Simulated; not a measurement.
A periodic structure is given below.

```
CELL_PARAMETERS angstrom
5.46721 0.00000 0.00000
0.00000 3.25722 0.00000
-1.76332 0.00000 7.85871
ATOMIC_POSITIONS crystal
Hf 0.77898 0.00000 0.33693
Hf 0.22102 0.00000 0.66307
Hf 0.00000 0.00000 0.00000
N 0.61113 0.00000 0.83339
N 0.38887 0.00000 0.16661
Hf 0.27898 0.50000 0.33693
Hf 0.72102 0.50000 0.66307
Hf 0.50000 0.50000 0.00000
N 0.11113 0.50000 0.83339
N 0.88887 0.50000 0.16661
```

Question: Interpret the file: composition, symmetry and coordination.

Answer: The solid is Hf₃N₂. Its lattice is base-centred monoclinic, its space group C2/m (No. 12). In the cell are 6 Hf, 4 N, which makes 2 formula units.

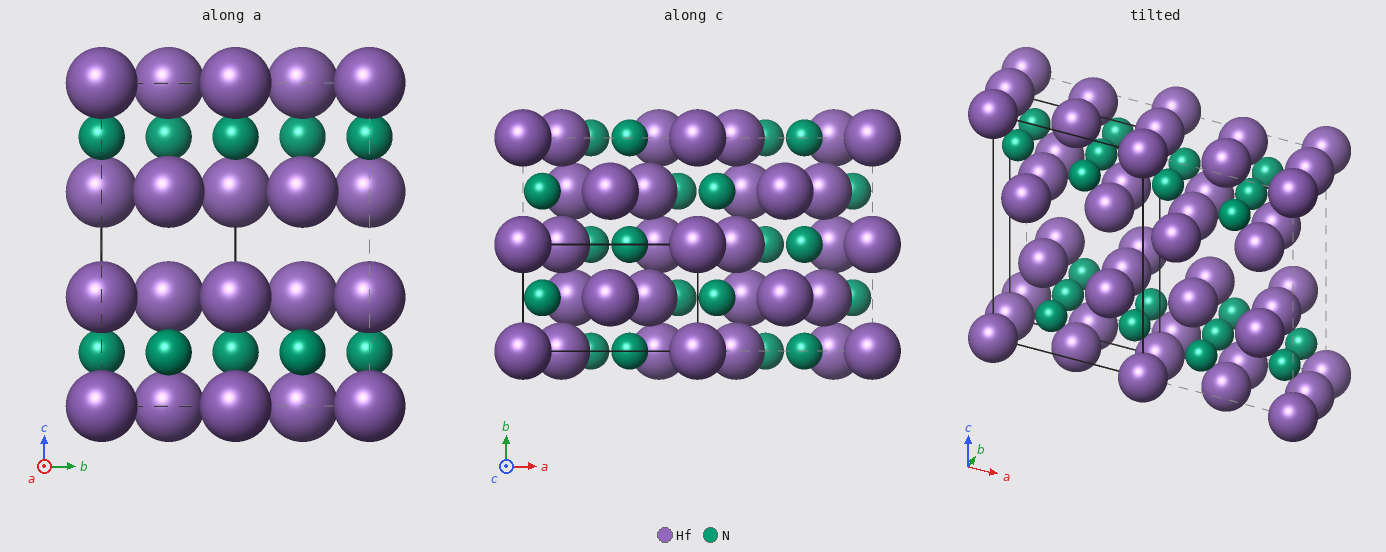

The crystal in a spheres-only representation, seen along the a axis, along the c axis and slightly off an axis. Shown are 2×2×1 repeats of the conventional unit cell, one of them outlined in solid lines.

Provenance: a structure listed in the Materials Project. Later steps of the study changed the cell or its atoms. It was set up as input for a calculation with the program.

Cost: the PBEsol cell relaxation behind this (5 atoms in its input) was stopped at its time limit after 6.7 min of wall time on one thread of Intel Xeon 6975P-C (Granite Rapids), with a peak memory of 1.4 GiB. The host was shared, and the program was a development build.
